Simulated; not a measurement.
**Al12HO: 5 runs along one coordinate**

System: Al12HO (slab, 14 atoms in the cell).
Method: DFT PBE, scalar-relativistic, plane waves, PAW, spin-polarised.

The 5 runs differ only in the geometry, by a shift of atoms along one path in a fixed cell. The shift s is measured from run 3: H14 moves along the Cartesian direction (0.00, 0.00, 1.00), and O13 with it in fixed proportion. The structure derives from an entry of the Crystallography Open Database.

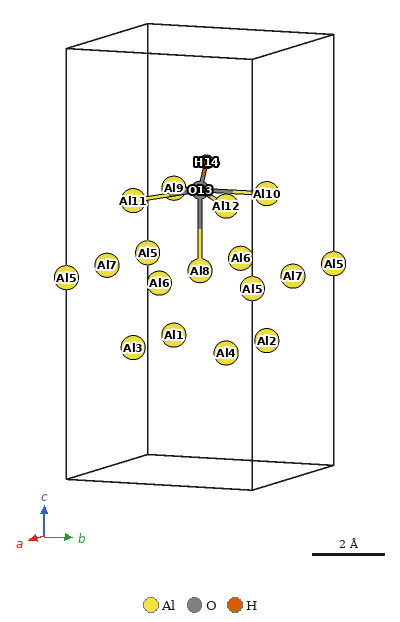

Figure 1. The structure of run 3 (ball-and-stick view of the cell of the calculation, with the vacuum cut short, seen slightly off an axis; atoms are numbered from 1 in the order of the input).

**Input of run 3**
```yaml
crystal:
  lattice:
    - [5.7143028096, 0.0, 0.0]
    - [0.0, 5.7143028096, 0.0]
    - [0.0, 0.0, 22.1750227687]
  atoms:
    - { symbol: Al, position: [0.25, 0.25, 0.1803831293] }
    - { symbol: Al, position: [0.25, 0.75, 0.1803831293] }
    - { symbol: Al, position: [0.75, 0.25, 0.1803831293] }
    - { symbol: Al, position: [0.75, 0.75, 0.1803831293] }
    - { symbol: Al, position: [0.0, 0.0, 0.274409492] }
    - { symbol: Al, position: [0.0, 0.5, 0.274409492] }
    - { symbol: Al, position: [0.5, 0.0, 0.274409492] }
    - { symbol: Al, position: [0.5, 0.5, 0.274409492] }
    - { symbol: Al, position: [0.25, 0.25, 0.3686590473] }
    - { symbol: Al, position: [0.25, 0.75, 0.3686590473] }
    - { symbol: Al, position: [0.75, 0.25, 0.3686590473] }
    - { symbol: Al, position: [0.75, 0.75, 0.3686590473] }
    - { symbol: O, position: [0.5, 0.5, 0.3776782038], spin: 1.0 }
    - { symbol: H, position: [0.5618716583, 0.5618716583, 0.4167322969] }
basis:
  ecutwfc: 420
kpoints:
  mp_grid: { grid: [5, 5, 1] }
hamiltonian:
  xc: pbe
scf:
  occupations: { method: gaussian, width: 0.1 }
output:
  forces: true
  eigenvalues: true
  populations: true
magnetization:
  spin_polarized: true
efield:
  axis: 3
  dipole_correction: true
  ramp_width: 0.04
```

Command:
```bash
dft run input.yaml --threads 4 --pin off --max-ram 12288MiB --backend cpu --events-out ev --progress --plain --runs-dir out
```

Run 4 differs from it as follows:
```diff
-    - { symbol: O, position: [0.5, 0.5, 0.3776782038], spin: 1.0 }
-    - { symbol: H, position: [0.5618716583, 0.5618716583, 0.4167322969] }
+    - { symbol: O, position: [0.5, 0.5, 0.3934617276], spin: 1.0 }
+    - { symbol: H, position: [0.5618716583, 0.5618716583, 0.4325158207] }
```

**Results, with one run withheld**

```tsv
run	shift s of H14 (Å)	free energy per atom, from the lowest run given (meV)	force along the path (eV/Å)
1	−0.4800	272.45	2.642
2	−0.2600	231.31	2.880
3	0.0000	168.88	3.753
4	0.3500	?	?
5	0.8500	0.00	0.888
```

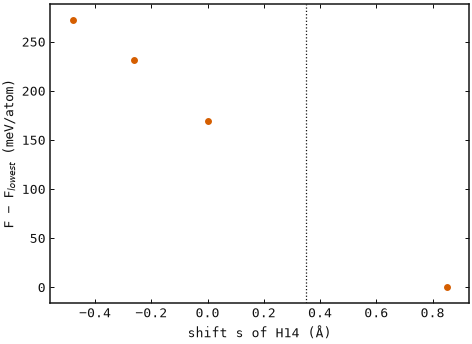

Figure 2. Free energy per atom of the runs given; the dotted line marks run 4.

Estimate the energy of run 4 from the others.

A quadratic polynomial in the coordinate, fitted to the 4 runs given, misses them by at most 4.52 meV per atom. With x = s − 0.0275, it reads F = 165.81 − 209.46 x + 9.2213 x² (meV per atom). At run 4 it gives 99.22 meV per atom, and the run itself gives 76.69. The slope of the fit gives a force −dF/ds of 2.849 eV/Å along the path (summed over the atoms that move), and the printed forces give 3.299 eV/Å. The fit has no minimum inside this range.

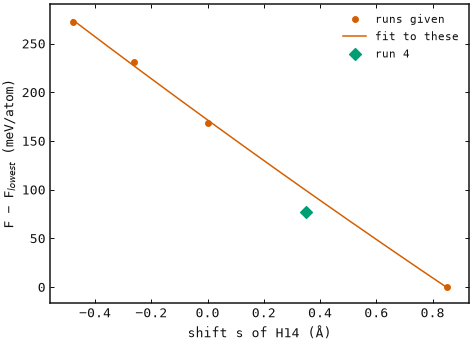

Figure 3. The fit and the withheld run.

**Output, shortened to warnings, some set-up lines, iterations and results (run 4)**
```
WARN: the starting moments were not kept: the SCF closed with an absolute magnetisation of 1.6e-5 μB, where they sum to 1 μB in size (1 site). That is at most 0.1 of that sum. Measured as dr2_m measures the in/out step, that magnetisation stands 6.2e-12 eV from none, at or under the dr2_threshold of 1.0e-7 eV: it is no larger than a step whose dr2_m would equal this threshold. The system may hold …
Basis set: ecut = 420 eV, 14199 PW (Γ), exchange–correlation on 80×80×300 points (8 copies of the dense FFT grid, shifted against one another)
Symmetry: 2 space group operations
k-points: 9 of 25 (time reversal used)
Initial density: superposition of atomic densities (neutral atoms: chi_scale 0, normalization atom)
[...]
SCF iter   1: F=—  HF=-7031.137648 eV  |F-HF|=—  |Δ(HF+E_count)|=         —  Δρ=2.23e-2 (↑9.44e-3 ↓2.23e-2)  dr2=1.44e1  dr2_m=6.45e-1  M=0.147 μB ∫|m|=0.265 μB  β_m=0.30  …
SCF iter   2: F=—  HF=-7029.467515 eV  |F-HF|=—  |Δ(HF+E_count)|=    1.67e0  Δρ=1.52e-2 (↑6.33e-3 ↓1.52e-2)  dr2=6.26e0  dr2_m=3.39e-1  M=0.142 μB ∫|m|=0.225 μB  β_m=0.30  …
SCF iter   3: F=—  HF=-7028.239923 eV  |F-HF|=—  |Δ(HF+E_count)|=    1.23e0  Δρ=6.43e-3 (↑5.45e-3 ↓6.43e-3)  dr2=3.96e-1  dr2_m=1.78e-1  M=0.179 μB ∫|m|=0.232 μB  β_m=0.30  …
SCF iter   4: F=—  HF=-7028.248376 eV  |F-HF|=—  |Δ(HF+E_count)|=   8.45e-3  Δρ=5.06e-3 (↑2.96e-3 ↓5.06e-3)  dr2=1.20e-1  dr2_m=1.00e-1  M=0.166 μB ∫|m|=0.209 μB  β_m=0.30  …
SCF iter   5: F=—  HF=-7028.251205 eV  |F-HF|=—  |Δ(HF+E_count)|=   2.83e-3  Δρ=3.12e-3 (↑2.86e-3 ↓3.12e-3)  dr2=1.01e-2  dr2_m=5.74e-2  M=0.145 μB ∫|m|=0.181 μB  β_m=0.30  …
[... 8 lines ...]
SCF iter  14: F=—  HF=-7028.281249 eV  |F-HF|=—  |Δ(HF+E_count)|=   6.90e-7  Δρ=1.32e-6 (↑1.32e-6 ↓1.31e-6)  dr2=4.51e-8  dr2_m=9.90e-9  M=0.001 μB ∫|m|=0.001 μB  β_m=0.99  …
SCF iter  15: F=—  HF=-7028.281249 eV  |F-HF|=—  |Δ(HF+E_count)|=   8.93e-8  Δρ=5.47e-7 (↑5.47e-7 ↓5.45e-7)  dr2=4.88e-9  dr2_m=1.55e-9  M=0.000 μB ∫|m|=0.001 μB  β_m=0.91  …
SCF iter  16: F=—  HF=-7028.281249 eV  |F-HF|=—  |Δ(HF+E_count)|=   2.47e-8  Δρ=1.26e-7 (↑1.26e-7 ↓1.01e-7)  dr2=6.94e-10  dr2_m=5.83e-11  M=0.000 μB ∫|m|=0.000 μB  β_m=0.91  …
SCF iter  17: F=-7028.281249 eV  HF=-7028.281249 eV  |F-HF|=1.64e-10  |Δ(HF+E_count)|=   1.24e-9  Δρ=3.45e-8 (↑3.45e-8 ↓3.27e-8)  dr2=4.50e-11  dr2_m=2.96e-12  M=0.000 μB …
SCF 1 converged in 17 iterations: F = -7028.281249 eV  dr2 = 4.50e-11
WARN: the starting moments were not kept: the SCF closed with an absolute magnetisation of 1.6e-5 μB, where they sum to 1 μB in size (1 site). That is at most 0.1 of that sum. Measured as dr2_m measures the in/out step, that magnetisation stands 6.2e-12 eV from none, at or under the dr2_threshold …
SCF converged after 17 iterations
Magnetization: 0.0000 μB (21.5000 up, 21.5000 down)
Absolute magnetization: 0.0000 μB (∫|ρ↑−ρ↓|, with the PAW one-centre terms)
Spin contamination: 0.0000 ħ² per cell (⟨S²⟩ above its minimum at these occupations)
Per-site moments (μB) at R_I (Å): [(6.404721046627797e-7, 1.17857495448), (5.604466015986724e-7, 1.17857495448), (5.604466015720988e-7, 1.17857495448), (6.646632317316208e-7, 1.17857495448), (4.0015397661587656e-7, 1.1785749544800002), (1.71191892593452e-7, 1.1785749544800002), …
Free energy (F): -7028.281249 eV
Harris-Foulkes:  -7028.281249 eV  (|F-HF|=1.64e-10)
[...]
```

Warnings of the run: starting moments were lost or changed.

Timing: 5 timed runs behind this (PBE single point; inputs of 14 atoms) needed 6.4 to 7.1 s of wall time each (median 6.7 s), on 4 threads of AMD EPYC 9R45 (Zen 5). The hosts were shared with other jobs. The program was a development build.
